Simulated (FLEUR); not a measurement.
## A series of single points on GeAs

System: GeAs (2 atoms in the cell).
Method: Kohn-Sham DFT of a periodic cell, PBE, all-electron, no spin polarisation (FLEUR MaX-R8.1 (later development tree)).

The 7 runs differ only in the geometry, by an even scaling of the cell at fixed fractional positions. The structure derives from a Materials Project entry.

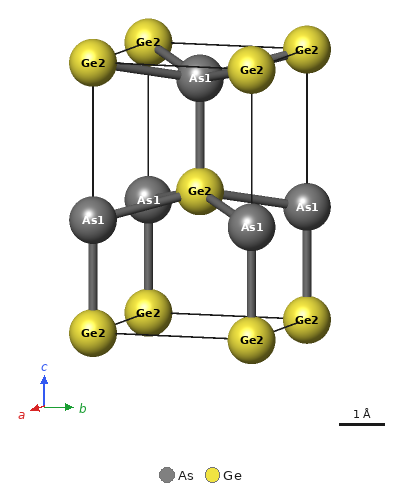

Figure 1. The structure of run 4 (ball-and-stick view of the cell 2 times as large as that of the calculation, set on its symmetry axes, seen slightly off an axis; atoms are numbered from 1 in the order of the input).

## Input of run 4
```
<?xml version="1.0" encoding="UTF-8" standalone="no"?>
<fleurInput fleurInputVersion="0.39">
   <comment>
      GeAs                                                                                                
   </comment>
   <calculationSetup>
      <cutoffs Kmax="3.86" Gmax="12.0" GmaxXC="12.0" numbands="0"/>
      <scfLoop itmax="60" minDistance="0.00001" maxIterBroyd="15" imix="Anderson" alpha="0.05" precondParam="0.0" spinf="2.0" sdNocoIR="T"/>
      <coreElectrons ctail="T" frcor="F" kcrel="0" coretail_lmax="0"/>
      <xcFunctional name="pbe" relativisticCorrections="F"/>
      <magnetism jspins="1"/>
      <soc l_soc="F" theta="0.0" phi="0.0" spav="F"/>
      <expertModes spex="0" secvar="F"/>
      <geometryOptimization l_f="T" forcealpha="1.0" forcemix="BFGS" epsdisp="0.0005" epsforce="0.0002"/>
      <ldaU l_linMix="F" mixParam="0.05" spinf="1.0"/>
   </calculationSetup>
   <cell>
      <bzIntegration valenceElectrons="43.0" mode="hist" fermiSmearingEnergy="0.00183747">
         <kPointListSelection listName="default-1"/>
         <!-- k-points included here -->
         <xi:include xmlns:xi="http://www.w3.org/2001/XInclude" href="kpts.xml"> </xi:include>
      </bzIntegration>
      <!-- symmetry operations included here -->
      <xi:include xmlns:xi="http://www.w3.org/2001/XInclude" href="sym.xml"> </xi:include>
      <bulkLattice scale="1.0">
         <bravaisMatrix>
            <row-1>   -3.5273533355477369     3.5273533355477369     5.7240503512800105</row-1>
            <row-2>    3.5273533355477369    -3.5273533355477369     5.7240503512800105</row-2>
            <row-3>    3.5273533355477369     3.5273533355477369    -5.7240503512800105</row-3>
         </bravaisMatrix>
      </bulkLattice>
   </cell>
   <atomSpecies>
      <species name="Arsenic (As)" element="As" atomicNumber="33">
         <mtSphere radius="2.15" gridPoints="735" logIncrement="0.017"/>
         <atomicCutoffs lmax="9" lnonsphr="7"/>
         <electronConfig flipSpins="F">
            <coreConfig>(1s1/2) (2s1/2) (2p1/2) (2p3/2) (3s1/2)</coreConfig>
            <valenceConfig>(3p1/2) (3p3/2) (4s1/2) (3d3/2) (3d5/2) (4p1/2) (4p3/2)</valenceConfig>
            <stateOccupation state="(4p1/2)" spinUp="0.500000" spinDown="0.500000"/>
            <stateOccupation state="(4p3/2)" spinUp="1.000000" spinDown="1.000000"/>
         </electronConfig>
         <energyParameters s="4" p="4" d="3" f="4"/>
         <lo type="SCLO" l="1" n="3" eDeriv="0"/>
         <lo type="SCLO" l="1" n="3" eDeriv="1"/>
         <lo type="HELO" l="2" n="4" eDeriv="0"/>
         <lo type="HELO" l="2" n="4" eDeriv="1"/>
         <lo type="SCLO" l="0" n="4" eDeriv="2"/>
         <lo type="SCLO" l="3" n="4" eDeriv="2"/>
      </species>
      <species name="Germanium (Ge)" element="Ge" atomicNumber="32">
         <mtSphere radius="2.15" gridPoints="735" logIncrement="0.017"/>
         <atomicCutoffs lmax="9" lnonsphr="7"/>
         <electronConfig flipSpins="F">
            <coreConfig>(1s1/2) (2s1/2) (2p1/2) (2p3/2)</coreConfig>
            <valenceConfig>(3s1/2) (3p1/2) (3p3/2) (4s1/2) (3d3/2) (3d5/2) (4p1/2) (4p3/2)</valenceConfig>
            <stateOccupation state="(4p1/2)" spinUp="0.333333" spinDown="0.333333"/>
            <stateOccupation state="(4p3/2)" spinUp="0.666667" spinDown="0.666667"/>
         </electronConfig>
         <energyParameters s="4" p="4" d="3" f="4"/>
         <lo type="SCLO" l="0" n="3" eDeriv="0"/>
         <lo type="SCLO" l="1" n="3" eDeriv="0"/>
         <lo type="SCLO" l="1" n="3" eDeriv="1"/>
         <lo type="HELO" l="2" n="4" eDeriv="0"/>
         <lo type="HELO" l="2" n="4" eDeriv="1"/>
         <lo type="SCLO" l="3" n="4" eDeriv="2"/>
      </species>
   </atomSpecies>
   <atomGroups>
      <atomGroup species="Arsenic (As)">
         <relPos label="                   1">.4159460000 .4159460000 .0000000000</relPos>
         <force calculate="T" relaxXYZ="TTT"/>
      </atomGroup>
      <atomGroup species="Germanium (Ge)">
         <relPos label="                   2">-.0019460000 -.0019460000 .0000000000</relPos>
         <force calculate="T" relaxXYZ="TTT"/>
      </atomGroup>
   </atomGroups>
   <output dos="F" band="F" slice="F">
      <checks vchk="F" cdinf="F"/>
      <bandDOS minEnergy="-.5*Htr" maxEnergy="0.5*Htr" sigma="0.015" storeEVData="T"/>
      <vacuumDOS vacdos="F" integ="F" star="F" nstars="0" locx1="0.0" locy1="0.0" locx2="0.0" locy2="0.0" nstm="0" tworkf="0.0"/>
      <unfoldingBand unfoldBand="F" supercellX="1" supercellY="1" supercellZ="1"/>
      <plotting iplot="0" polar="F">
         <plot TwoD="T" vec1="  1.0  0.0  0.0" vec2="  0.0  1.0  0.0" vec3="  0.0  0.0  1.0" zero="  0.0  0.0  0.0" file="plot"/>
      </plotting>
      <chargeDensitySlicing numkpt="0" minEigenval="0.0" maxEigenval="0.0" nnne="0" pallst="F"/>
      <specialOutput eonly="F"/>
      <moessbauerParams electricFieldGradient="T" isomerShift="T" coreHyperfine="T" valenceHyperfine="T"/>
      <magneticCircularDichroism mcd="F" energyLo="-10.0" energyUp="0.0"/>
   </output>
  <!-- We include the file relax.xml here to enable relaxations (see documentation) -->
  <xi:include xmlns:xi="http://www.w3.org/2001/XInclude" href="relax.xml"> <xi:fallback/> </xi:include>
</fleurInput>
```

Command:
```bash
inpgen -f crystal.txt -profile fastHighL; fleur_MPI
```

Run 2 has the same physical settings and fractional positions; its lattice vectors (Å) are:
```
  -1.841368    1.841368    2.988099
   1.841368   -1.841368    2.988099
   1.841368    1.841368   -2.988099
```

## Results, with one run withheld

```tsv
run	volume per atom (Å³)	free energy per atom, from the lowest run given (meV)
1	19.841	16.49
2	20.263	?
3	20.685	1.43
4	21.107	0.00
5	21.530	2.23
6	21.952	7.90
7	22.374	15.97
```

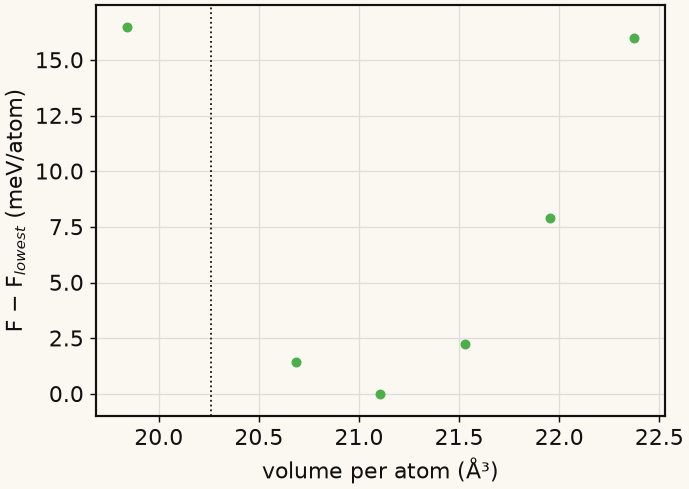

Figure 2. Free energy per atom of the runs given; the dotted line marks run 2.

What should run 2 give?

A cubic polynomial in V^(−2/3) (the Birch–Murnaghan form), fitted to the 6 runs given, misses them by at most 0.14 meV per atom. With x = V^(−2/3) − 0.13047 Å⁻², it reads F = 0.32538 − 854.94 x + 5.8508e+05 x² + 1.8512e+06 x³ (meV per atom). At run 2 it gives 6.68 meV per atom, and the run itself gives 6.80. The fit has its minimum at 21.043 Å³ per atom, where V d²F/dV² gives 68.6 GPa. Cell shape and fractional positions are held, so this is the stiffness under even scaling; the relaxed bulk modulus wasn't computed.

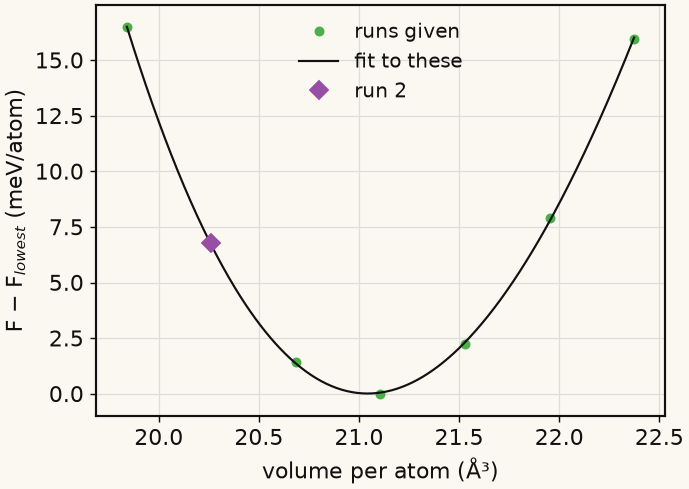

Figure 3. The fit and the withheld run.

## Output (run 2)
```
Welcome to FLEUR        (www.flapw.de)
      MaX-Release 8.1          (www.max-centre.eu)

 ========== k-point set info ==========
 Selected k-point list: default-1
 k-point list type: mesh
 10 x 10 x 10
 Number of k points: 102

 ------------Calculation Setup---------------------------
 Number of MPI-tasks      :            1
 Number of PE/node        :            1
 Number of OMP-threads    :            1
 Most efficient MPI parallelization for:
           1           2           3           6          17          34          51         102
 Additional eigenvalue parallelization possible
 Number of basis functions:          363
 Approximate size of matrices (H+S) per k-point:         0.004 GB
 --------------------------------------------------------

 Iteration:     1   Distance:       5.28916033 me/bohr^3

 Iteration:     2   Distance:       4.92227488 me/bohr^3

 Iteration:     3   Distance:       2.16444959 me/bohr^3

 Iteration:     4   Distance:       0.66808997 me/bohr^3

 Iteration:     5   Distance:       0.56828026 me/bohr^3

 Iteration:     6   Distance:       0.08227496 me/bohr^3

 Iteration:     7   Distance:       0.03509741 me/bohr^3

 Iteration:     8   Distance:       0.02181272 me/bohr^3

 Iteration:     9   Distance:       0.00462719 me/bohr^3

 Iteration:    10   Distance:       0.00152738 me/bohr^3

 Iteration:    11   Distance:       0.00116311 me/bohr^3

 Iteration:    12   Distance:       0.00022821 me/bohr^3

 Iteration:    13   Distance:       0.00006031 me/bohr^3

 Iteration:    14   Distance:       0.00002870 me/bohr^3

 Iteration:    15   Distance:       0.00000428 me/bohr^3

 ********************************************************************
 Run finished successfully
 Stop message:
   all done
 ********************************************************************
```

Wall-clock times with 2 atoms in the input: PBE equation of state (6 runs), 1.7 to 2 min each; PBE single point, 3.5 min. They ran on one thread of Arm Neoverse V1. Each time covers all that its run computed. The hosts were shared with other jobs, which can slow a run.
